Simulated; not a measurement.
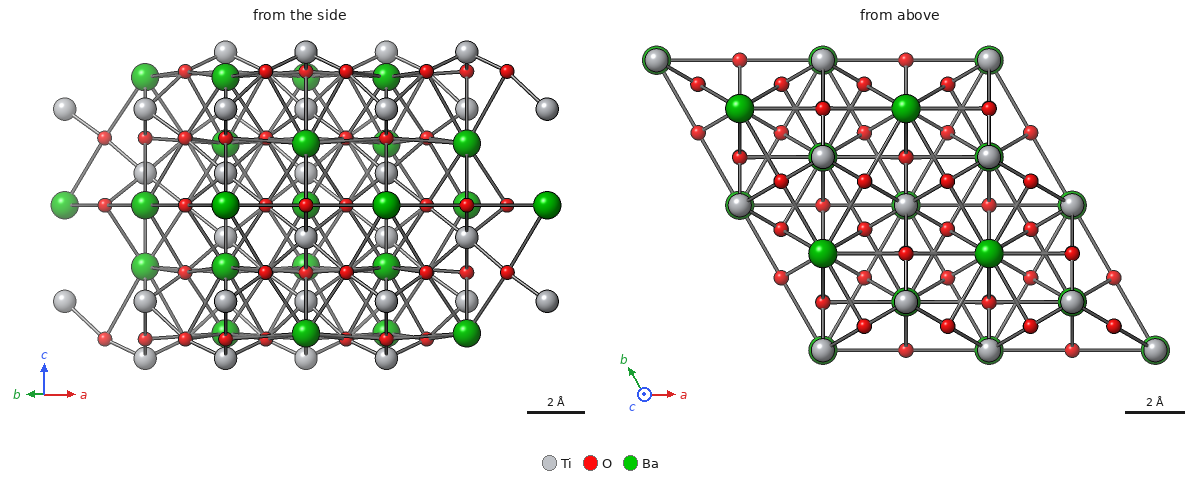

A ball-and-stick picture of a periodic slab, seen from the side and from above. The surface normal points up in side views; the vacuum is left out. 2×2 cells are drawn in the plane, with atoms at the edges repeated.

The cell holds 5 Ba, 6 Ti, 15 O. The slab was cut from bulk BaTiO3 (R3m).

> Which species face the vacuum on either side?

The top face ends in Ti, the bottom face in Ti. The two faces are alike.

> What is the slab's thickness, atom centre to atom centre?

About 11 Å from the lowest to the highest atom.

> How are the atomic planes stacked?

Eleven planes: Ti / BaO3 / Ti / BaO3 / Ti / BaO3 / Ti / BaO3 / Ti / BaO3 / Ti.

> What facet is shown?

(0 2 1).

Origin of the cell: a structure based on an entry of the Crystallography Open Database, from which, or from its relaxed cell, a slab was cut. The atoms were relaxed in a fixed cell with DFT PBE, scalar-relativistic, plane waves, PAW.

The PBE relaxation behind this (26 atoms in its input) took 8.9 min on 4 threads of Arm Neoverse V1, with a peak memory of 2.6 GiB. The host was shared, so the time is rough. The program was a development build.
